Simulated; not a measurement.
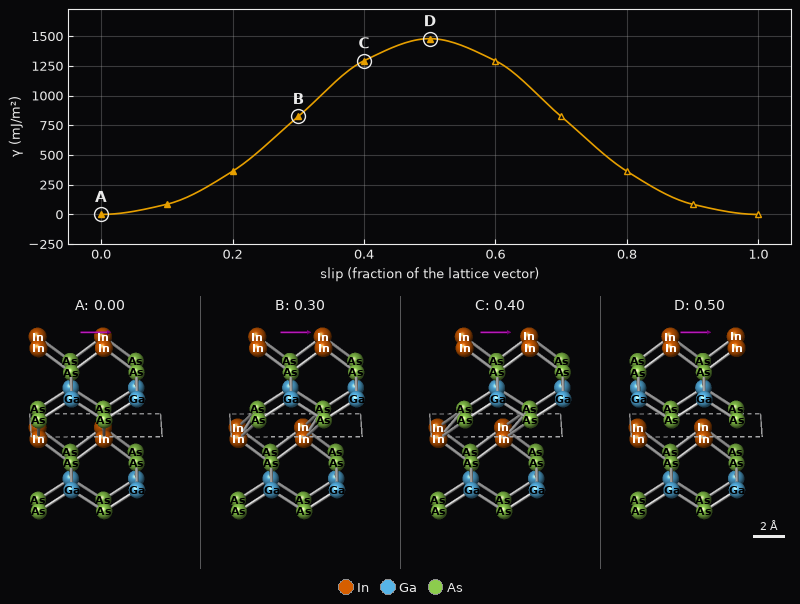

A scan of solid InGaAs2 (P-4m2): the crystal above a cut along the (0 0 1) plane of the conventional cell (between a plane of In below and one of As above, 1.60 Å apart) is slid rigidly by fractions of an in-plane lattice vector 4.23 Å long (a generalised stacking fault). One cut stands in each cell, which starts 11.9 Å high; nothing is relaxed, and the dashed outline marks the cut, the arrow on top the direction of slip. The lettered frames are marked on the plot. Hollow markers are points alike by symmetry, not computed again. The picture is a ball-and-stick view of the layers on both sides of the cut, seen from the side, nearly along the cut plane.

The calculation used an electronic-structure code, DFT PBEsol, scalar-relativistic, plane waves, PAW. Set-up: plane-wave cutoff 420 eV; k-point mesh 11 × 11 × 4; occupations gaussian; smearing width 0.15 eV; no spin polarisation. Energies (free energies at the smearing named) are counted from the cell as listed in its source, which wasn't relaxed.

**What does the scan show?**

The curve starts and ends at zero, since a full lattice vector restores the crystal. Its highest computed point is 1480 mJ/m² at slip 0.50, which the unstable stacking-fault energy of this rigid path equals or slightly exceeds. No local minimum shows among the points, so there is no metastable fault on this line. The path is symmetric about half-way. Relaxation across the fault would lower the values.

The computed points:

| slip (fraction of the lattice vector) | γ (mJ/m²) |
| --- | --- |
| 0.00 | 0 |
| 0.10 | 86 |
| 0.20 | 363 |
| 0.30 | 825 |
| 0.40 | 1294 |
| 0.50 | 1480 |
| 0.60 | 1294 |
| 0.70 | 825 |
| 0.80 | 363 |
| 0.90 | 86 |
| 1.00 | 0 |

Points that are alike by symmetry were computed once.

Run times: 6 of the runs behind this (PBEsol single point; inputs of 8 atoms) took 48 s to 2.2 min of wall time each (median 1.7 min), on 2 threads of Arm Neoverse V1. Launch command: `dft run input.yaml --threads 2 --pin off --max-ram 5120MiB --backend cpu --events-out ev --progress --plain --runs-dir out`. The hosts were shared with other jobs. The program was a development build.
